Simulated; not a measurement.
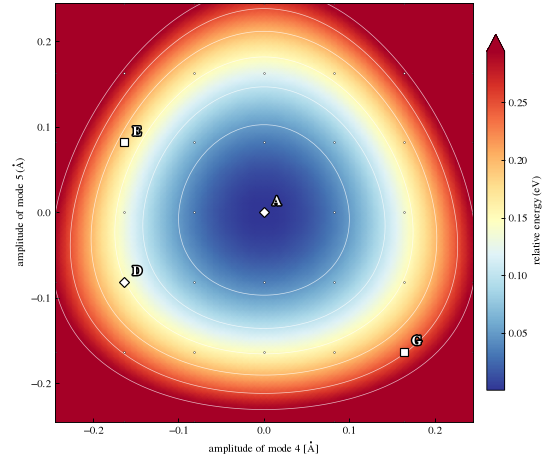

HfTe₂ (P-3m1, No. 164; 3 atoms in the cell). 
- The energy is mapped over two normal modes frozen in (zone-centre modes of the 3-atom cell of this scan).
- First axis: amplitude of mode 4 (103 cm⁻¹), largest displacement. Second axis: amplitude of mode 5 (103 cm⁻¹), largest displacement.
- Nothing is relaxed (the cell and all other modes fixed).
- Grid: 7 × 7 points; 28 points were computed and 21 follow by symmetry.
- Points are written as (first, second).
- All energies are given in eV per cell relative to the lowest grid point.
- The calculation used an electronic-structure code, DFT PBEsol, scalar-relativistic, plane waves, PAW. Settings: cutoff 420 eV, k-mesh 12×12×6 in the order of the run's cell vectors, gaussian smearing 0.15 eV, no spin polarisation.

Drawn: a smooth colour map with a few white contour lines, dots at the grid points, one colour for all values above the top of the scale, lettered points. Between grid points the surface is interpolated.

**What kind of point is each of A, D, E, G: minimum, saddle, maximum or slope?**

A: minimum; D: on a slope; E: on a slope; G: on a slope. (In these two coordinates alone; a stationary point may lie a little off the grid point.)

**Rank the lettered points by energy, lowest first.**

A (0.000 eV), D (0.152 eV), E (0.183 eV), G (0.246 eV).

PAW datasets: the set soft_1.

Timing: the run behind this (3 atoms in its input) needed 19 min of wall time on 2 threads of Arm Neoverse V1. Command: `dft run input.yaml --threads 2 --pin off --max-ram 4096MiB --backend cpu --events-out ev --progress --plain --runs-dir out`. The host was shared, so the time is rough. The program was a development build.
